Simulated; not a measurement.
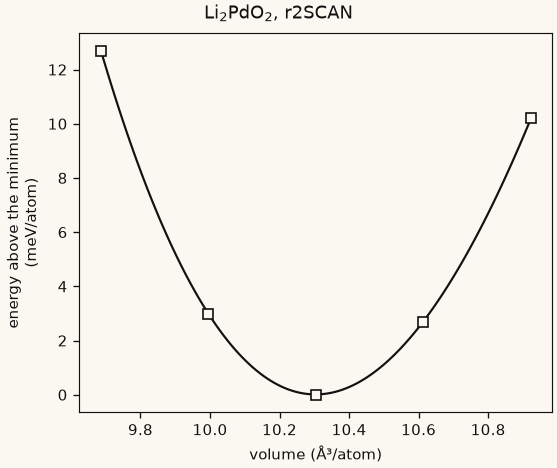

The picture above shows the energy above the minimum against volume for Li₂PdO₂, space group Immm (No. 71).

Structure:
```
CELL_PARAMETERS angstrom
-1.49552 1.87162 4.60145
1.49552 -1.87162 4.60145
1.49552 1.87162 -4.60145
ATOMIC_POSITIONS crystal
Li 0.29902 0.29902 0.00000
Li 0.70098 0.70098 0.00000
Pd 0.00000 0.00000 0.00000
O 0.15089 0.65089 0.50000
O 0.84911 0.34911 0.50000
```

How it was computed, with an electronic-structure code: third-order Birch-Murnaghan fit to density functional energies at scaled volumes of the given relaxed cell, shape and atoms relaxed at each volume (as far as symmetry leaves them free); energies count from the fitted minimum; plane waves with PAW datasets, Γ-centred k mesh. Level: r2SCAN, no spin polarisation.

- wave cutoff: 500 eV
- k mesh: 12×12×12
- occupations: Gaussian
- smearing width: 0.02 eV

From this curve and the settings, what does the calculation give for the pressure and gap on the k mesh at the same points?

The pressure falls from 6.98 GPa at volume 9.686 Å³/atom to −4.96 GPa at 10.922 Å³/atom, and changes sign near 10.31 Å³/atom. The gap on the k mesh stays open and runs from 1.760 eV at volume 9.686 Å³/atom to 1.574 eV at 10.922 Å³/atom.

```
volume (Å³/atom)  pressure (GPa)  gap on the k mesh (eV)
           9.686            6.98                   1.760
           9.995            3.20                   1.719
          10.304            0.01                   1.666
          10.613           -2.70                   1.617
          10.922           -4.96                   1.574
```

Wall time of the runs with 5 atoms in the input, where recorded: r2SCAN cell relaxation, 2.9 min; r2SCAN fixed-volume relaxation (4 runs), 3.3 to 3.8 min each. They ran on one thread (processor not recorded). The times give a sense of scale, and aren't a controlled comparison. The program was a development build.
